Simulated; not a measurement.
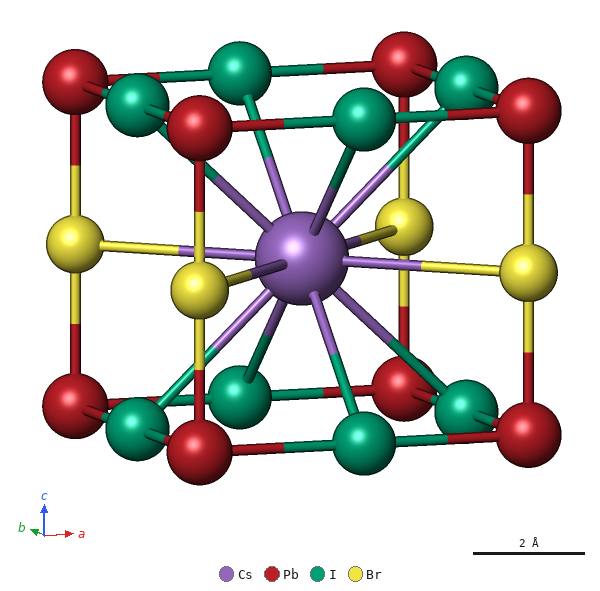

The starting point is crystalline CsPbI2Br (built on the database structure type) at its r2SCAN-relaxed geometry. Style: ball-and-stick. Shown: the cell of the calculation, slightly off an axis.

Level of theory: DFT, HSE06, plane waves, PAW. Set-up: plane-wave cutoff 420 eV; k-point mesh 2 × 2 × 4; occupations fixed; no spin polarisation.

Change: The cell is strained by +1.9 % along [1 −1 0], −1.9 % along [1 1 0], none along the third axis (volume 0.0 %). The atoms were relaxed with r2SCAN under that strain, and this is a single point on that geometry.

Question: What does the calculation give for the changed structure?

Answer: The energy changes by less than 1 meV per atom. Pressure: 0.8 GPa before, 0.8 GPa after. The principal stresses (compression positive) are 1.3 GPa along [1 1 0], 1.1 GPa along [1 −1 0], none along the third axis. All forces vanish by symmetry. The band gap: 2.01 eV before, 1.97 eV after. Near-neighbour distances before and after: Br–Cs 4.501 → 4.416 to 4.586 Å. The space group (tolerance 0.01 Å) goes from P4/mmm (No. 123) to Cmmm (No. 65).

The changed structure in the same view:

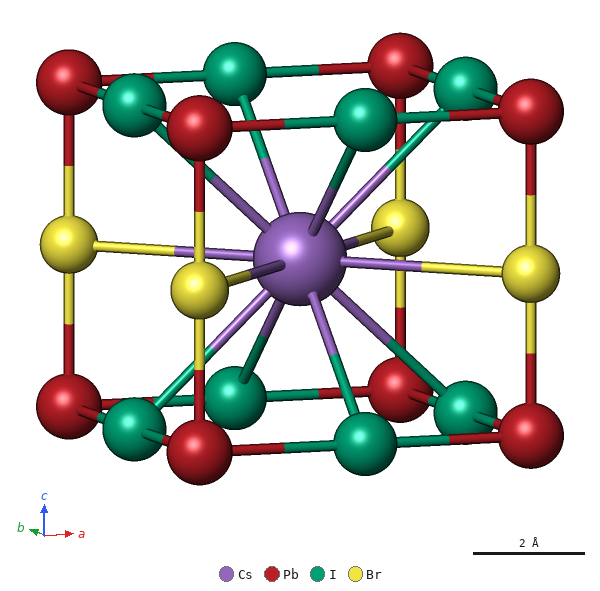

Time and hardware: of two timed runs behind this (HSE06 single point; inputs of 5 atoms), the shorter took 72 s of wall time and the longer 79 s, on 4 threads of Arm Neoverse V1. Launch command: `dft run input.yaml --threads 4 --pin off --max-ram 4608MiB --backend cpu --events-out ev --progress --plain --runs-dir out`. The hosts were shared with other jobs. The program was a development build.
